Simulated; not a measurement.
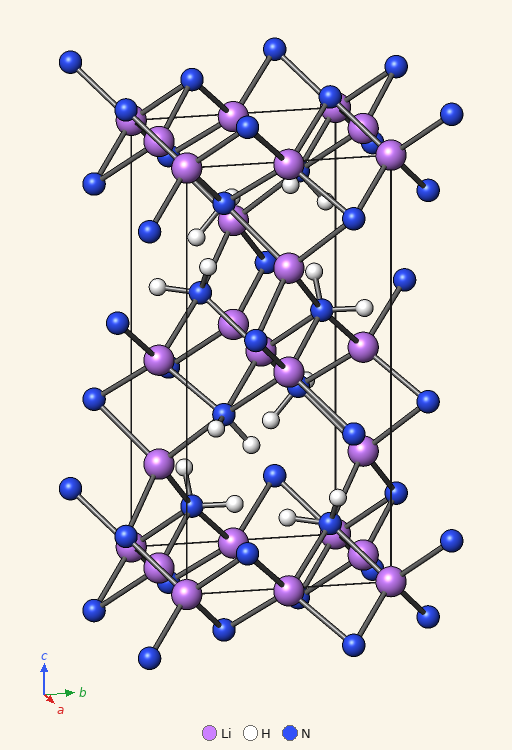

An orthographic ball-and-stick view of the structure, slightly off an axis. The lines enclose the conventional unit cell; boundary atoms appear with their images. The bonded neighbours beyond the faces are included.

LiH$_{2}$N, space group I-4 (No. 82), a = 4.942 Å, b = 4.942 Å, c = 10.246 Å, α = 90.00°, β = 90.00°, γ = 90.00°. The structure comes from a structure listed in the Materials Project. Earlier steps of the study may have refined or changed the cell and positions. A calculation with the program used it as input.

This one geometry was computed with an electronic-structure code (DFT, plane waves, PAW) at four levels of theory: PBE0, PBE, r2SCAN and HSE06. It was relaxed beforehand with r2SCAN.

**Which level gives the highest pressure at this volume, and what does that say about its equilibrium volume?**

Highest: PBE (2.3 GPa), which points to the largest equilibrium volume. Lowest, with the smallest volume: PBE0 (0.0 GPa), r2SCAN (0.0 GPa) and HSE06 (0.0 GPa). Levels within 0.5 GPa of each other can't be told apart.

**How does the band gap change with the level of theory?**

PBE: a gap of 3.40 eV, indirect; r2SCAN: a gap of 3.88 eV, indirect; HSE06: a gap of 4.88 eV, indirect; PBE0: a gap of 5.62 eV, indirect.

**Collect the results in a table.**

| level | cutoff (eV) | k-mesh of the run's cell | gap (eV) | pressure (GPa) |
| --- | --- | --- | --- | --- |
| PBE0 | 420 | 4×4×4 | 5.62 | 0.0 |
| PBE | 420 | 8×8×8 | 3.40 | 2.3 |
| r2SCAN | 500 | 8×8×8 | 3.88 | 0.0 |
| HSE06 | 420 | 4×4×4 | 4.88 | 0.0 |

Gaps are taken on the k-mesh or band path of each run.

Wall times with 16 atoms in the input: PBE band structure, 5.1 s; r2SCAN single point, 8.8 s; PBE0 single point, 53 s; HSE06 single point, 54 s. They ran on one NVIDIA H100 GPU, with 2 threads of AMD EPYC 7R13 (Zen 3). Each time covers all that its run computed. The hosts were shared, and the program was a development build.
